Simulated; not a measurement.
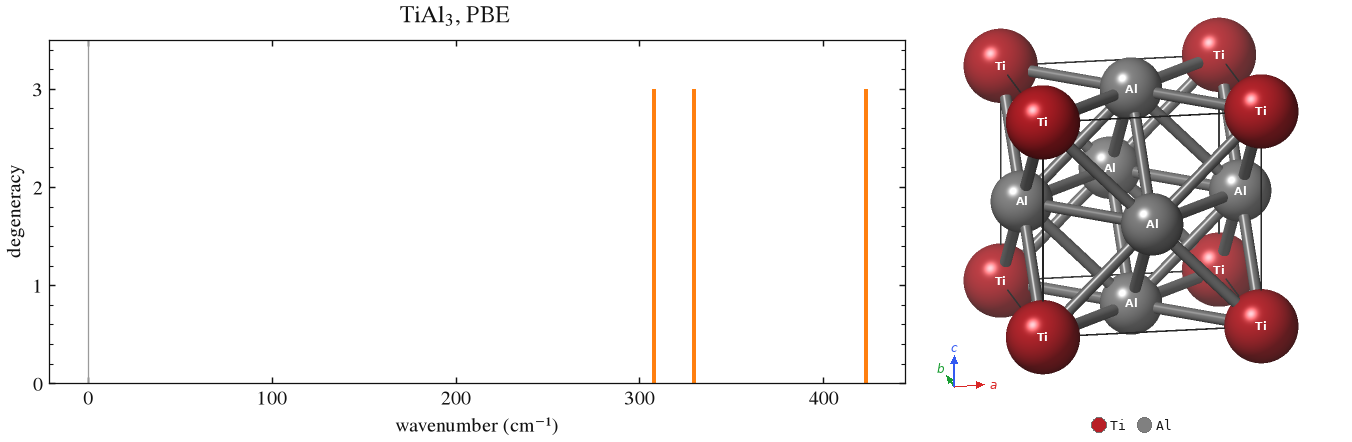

The plot gives the computed zone-centre optical phonon frequencies (the three acoustic modes are left out) for TiAl₃, space group Pm-3m (No. 221). The conventional cell is drawn beside the plot.

The given structure:
```
Ti Al
1.0
     3.81194    0.00000    0.00000
     0.00000    3.81194    0.00000
     0.00000    0.00000    3.81194
Ti Al
1 3
Direct
  0.00000 0.00000 0.00000
  0.50000 0.50000 0.00000
  0.50000 0.00000 0.50000
  0.00000 0.50000 0.50000
```

How it was computed, with an electronic-structure code: harmonic phonon frequencies at the zone centre with atoms at rest in the given cell, without the long-range term of polar modes, the three translations left out, imaginary frequencies are negative; plane waves with PAW datasets, Γ-centred k mesh. Level: PBE, no spin polarisation.

```json
{"setting": "wave cutoff", "value": "420 eV"}
{"setting": "k mesh", "value": "12×12×12"}
{"setting": "occupations", "value": "Fermi–Dirac"}
{"setting": "smearing width", "value": "0.15 eV"}
{"setting": "pressure", "value": "18 GPa"}
{"setting": "phonon method", "value": "linear response"}
```

This calculation gives: highest mode 423.4 cm⁻¹ and lowest optical mode 307.9 cm⁻¹.

Now the cell is expanded by 7.5 % in volume, to 14.88 Å³/atom, with shape and atoms relaxed (pressure 7 GPa against 18). What happens?

The highest mode falls from 423.4 to 377.1 cm⁻¹ (−11 %) and the lowest optical mode falls from 307.9 to 276.9 cm⁻¹ (−10 %). The shift of the highest mode amounts to a Grüneisen parameter of 1.60.

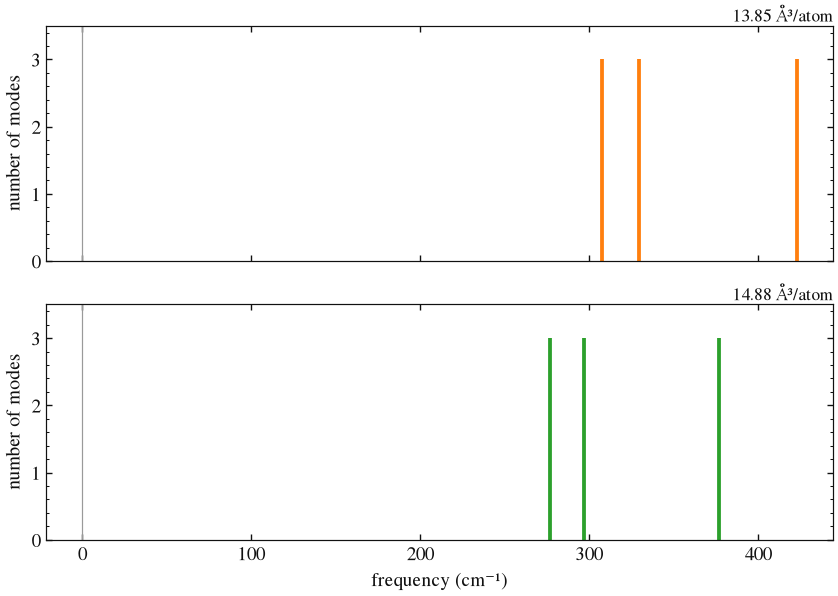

The two results together.

For both, limits of the calculation: metal sensitive to the k mesh.

Of two timed runs behind this (PBE phonon), the shorter took 97 s of wall time and the longer 1.8 min, on one thread of Intel Xeon Platinum 8175M (Skylake/Cascade Lake). Launch command: `dft run input.yaml --threads 1 --pin off --max-ram 3072MiB --backend cpu --events-out ev --progress --plain --runs-dir out`. The hosts were shared, and the program was a development build.
